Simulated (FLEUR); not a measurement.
## Energy of As along an even scaling of the cell

System: As (Pm-3m, 1 atom in the cell).
Method: Kohn-Sham DFT of a periodic cell, LDA, all-electron, no spin polarisation (FLEUR MaX-R8.1 (later development tree)).

The 5 runs differ only in the geometry, by an even scaling of the cell at fixed fractional positions. The structure derives from a Materials Project entry.

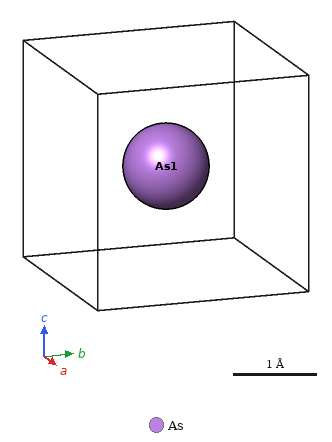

Figure 1. The structure of run 3 (ball-and-stick view of the cell of the calculation, seen slightly off an axis; atoms are numbered from 1 in the order of the input). An atom can appear more than once, as a periodic image.

### Input of run 3
```
<?xml version="1.0" encoding="UTF-8" standalone="no"?>
<fleurInput fleurInputVersion="0.39">
   <comment>
      As                                                                                                  
   </comment>
   <calculationSetup>
      <cutoffs Kmax="4.22" Gmax="13.1" GmaxXC="13.1" numbands="0"/>
      <scfLoop itmax="60" minDistance="0.00001" maxIterBroyd="15" imix="Anderson" alpha="0.05" precondParam="0.0" spinf="2.0" sdNocoIR="T"/>
      <coreElectrons ctail="T" frcor="F" kcrel="0" coretail_lmax="0"/>
      <xcFunctional name="vwn" relativisticCorrections="F"/>
      <magnetism jspins="1"/>
      <soc l_soc="F" theta="0.0" phi="0.0" spav="F"/>
      <expertModes spex="0" secvar="F"/>
      <geometryOptimization l_f="F" forcealpha="1.0" forcemix="BFGS" epsdisp="0.00001" epsforce="0.00001"/>
      <ldaU l_linMix="F" mixParam="0.05" spinf="1.0"/>
   </calculationSetup>
   <cell>
      <bzIntegration valenceElectrons="21.0" mode="hist" fermiSmearingEnergy="0.00183747">
         <kPointListSelection listName="default-1"/>
         <!-- k-points included here -->
         <xi:include xmlns:xi="http://www.w3.org/2001/XInclude" href="kpts.xml"> </xi:include>
      </bzIntegration>
      <!-- symmetry operations included here -->
      <xi:include xmlns:xi="http://www.w3.org/2001/XInclude" href="sym.xml"> </xi:include>
      <bulkLattice scale="1.0000000000">
         <bravaisMatrix>
            <row-1>    5.1092180249967791     0.0000000000000000     0.0000000000000000</row-1>
            <row-2>    0.0000000000000000     5.1092180249967791     0.0000000000000000</row-2>
            <row-3>    0.0000000000000000     0.0000000000000000     5.1092180249967791</row-3>
         </bravaisMatrix>
      </bulkLattice>
   </cell>
   <atomSpecies>
      <species name="Arsenic (As)" element="As" atomicNumber="33">
         <mtSphere radius="2.32" gridPoints="783" logIncrement="0.016"/>
         <atomicCutoffs lmax="9" lnonsphr="9"/>
         <electronConfig flipSpins="F">
            <coreConfig>(1s1/2) (2s1/2) (2p1/2) (2p3/2) (3s1/2)</coreConfig>
            <valenceConfig>(3p1/2) (3p3/2) (4s1/2) (3d3/2) (3d5/2) (4p1/2) (4p3/2)</valenceConfig>
            <stateOccupation state="(4p1/2)" spinUp="0.500000" spinDown="0.500000"/>
            <stateOccupation state="(4p3/2)" spinUp="1.000000" spinDown="1.000000"/>
         </electronConfig>
         <energyParameters s="4" p="4" d="3" f="4"/>
         <lo type="SCLO" l="1" n="3" eDeriv="0"/>
         <lo type="SCLO" l="1" n="3" eDeriv="1"/>
         <lo type="HELO" l="2" n="4" eDeriv="0"/>
         <lo type="HELO" l="2" n="4" eDeriv="1"/>
         <lo type="SCLO" l="0" n="4" eDeriv="2"/>
         <lo type="SCLO" l="3" n="4" eDeriv="2"/>
      </species>
   </atomSpecies>
   <atomGroups>
      <atomGroup species="Arsenic (As)">
         <relPos label="                   1">1.000/2.000 1.000/2.000 1.000/2.000</relPos>
         <force calculate="T" relaxXYZ="TTT"/>
      </atomGroup>
   </atomGroups>
   <output dos="F" band="F" slice="F">
      <checks vchk="F" cdinf="F"/>
      <bandDOS minEnergy="-.5*Htr" maxEnergy="0.5*Htr" sigma="0.015" storeEVData="T"/>
      <vacuumDOS vacdos="F" integ="F" star="F" nstars="0" locx1="0.0" locy1="0.0" locx2="0.0" locy2="0.0" nstm="0" tworkf="0.0"/>
      <unfoldingBand unfoldBand="F" supercellX="1" supercellY="1" supercellZ="1"/>
      <plotting iplot="0" polar="F">
         <plot TwoD="T" vec1="  1.0  0.0  0.0" vec2="  0.0  1.0  0.0" vec3="  0.0  0.0  1.0" zero="  0.0  0.0  0.0" file="plot"/>
      </plotting>
      <chargeDensitySlicing numkpt="0" minEigenval="0.0" maxEigenval="0.0" nnne="0" pallst="F"/>
      <specialOutput eonly="F"/>
      <moessbauerParams electricFieldGradient="T" isomerShift="T" coreHyperfine="T" valenceHyperfine="T"/>
      <magneticCircularDichroism mcd="F" energyLo="-10.0" energyUp="0.0"/>
   </output>
  <!-- We include the file relax.xml here to enable relaxations (see documentation) -->
  <xi:include xmlns:xi="http://www.w3.org/2001/XInclude" href="relax.xml"> <xi:fallback/> </xi:include>
</fleurInput>
```

Command:
```bash
inpgen -f crystal.txt -profile fastHighL; fleur_MPI
```

Run 4 has the same physical settings and fractional positions; its lattice vectors (Å) are:
```
   2.739261    0.000000    0.000000
   0.000000    2.739261    0.000000
   0.000000    0.000000    2.739261
```

### Results, with one run withheld

```csv
run,volume per atom (Å³),"free energy per atom, from the lowest run given (meV)"
1,18.578,3.45
2,18.973,0.00
3,19.764,7.47
4,20.554,?
5,20.949,47.70
```

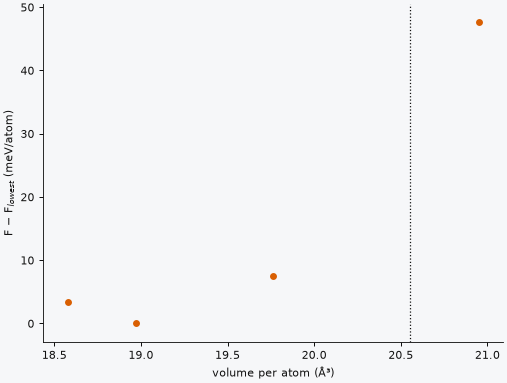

Figure 2. Free energy per atom of the runs given; the dotted line marks run 4.

Fit the runs given and predict run 4.

A quadratic polynomial in V^(−2/3) (the Birch–Murnaghan form), fitted to the 4 runs given, misses them by at most 0.02 meV per atom. With x = V^(−2/3) − 0.13788 Å⁻², it reads F = 3.4626 − 3004.2 x + 6.4071e+05 x² (meV per atom). At run 4 it gives 30.92 meV per atom, and the run itself gives 30.95. The fit has its minimum at 19.044 Å³ per atom, where V d²F/dV² gives 94.2 GPa: the bulk modulus at this level, since symmetry fixes the shape and the positions.

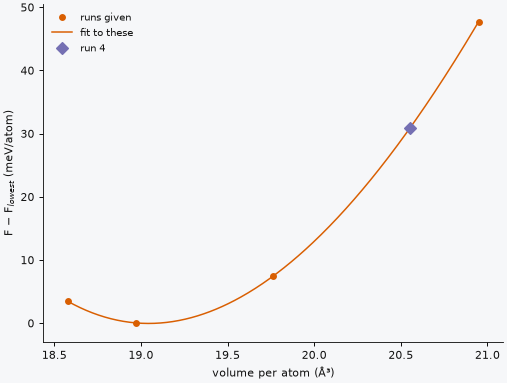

Figure 3. The fit and the withheld run.

### Output (run 4)
```
Welcome to FLEUR        (www.flapw.de)
      MaX-Release 8.1          (www.max-centre.eu)

 ========== k-point set info ==========
 Selected k-point list: default-1
 k-point list type: mesh
 10 x 10 x 10
 Number of k points: 56

 ------------Calculation Setup---------------------------
 Number of MPI-tasks      :            1
 Number of PE/node        :            1
 Number of OMP-threads    :            1
 Most efficient MPI parallelization for:
           1           2           4           7           8          14          28          56
 Additional eigenvalue parallelization possible
 Number of basis functions:          225
 Approximate size of matrices (H+S) per k-point:         0.001 GB
 --------------------------------------------------------

 Iteration:     1   Distance:       4.24271539 me/bohr^3

 Iteration:     2   Distance:       3.96265497 me/bohr^3

 Iteration:     3   Distance:       1.38304009 me/bohr^3

 Iteration:     4   Distance:       0.11377593 me/bohr^3

 Iteration:     5   Distance:       0.10136084 me/bohr^3

 Iteration:     6   Distance:       0.00476909 me/bohr^3

 Iteration:     7   Distance:       0.00444104 me/bohr^3

 Iteration:     8   Distance:       0.00078232 me/bohr^3

 Iteration:     9   Distance:       0.00007794 me/bohr^3

 Iteration:    10   Distance:       0.00003265 me/bohr^3

 Iteration:    11   Distance:       0.00000478 me/bohr^3

 ********************************************************************
 Run finished successfully
 Stop message:
   all done
 ********************************************************************
```

Cost: 5 timed runs behind this (LDA equation of state) took 23 to 29 s of wall time each (median 27 s), on one thread of Intel Xeon at 2.5 GHz (Skylake/Cascade Lake). The hosts were shared, so the times are rough.
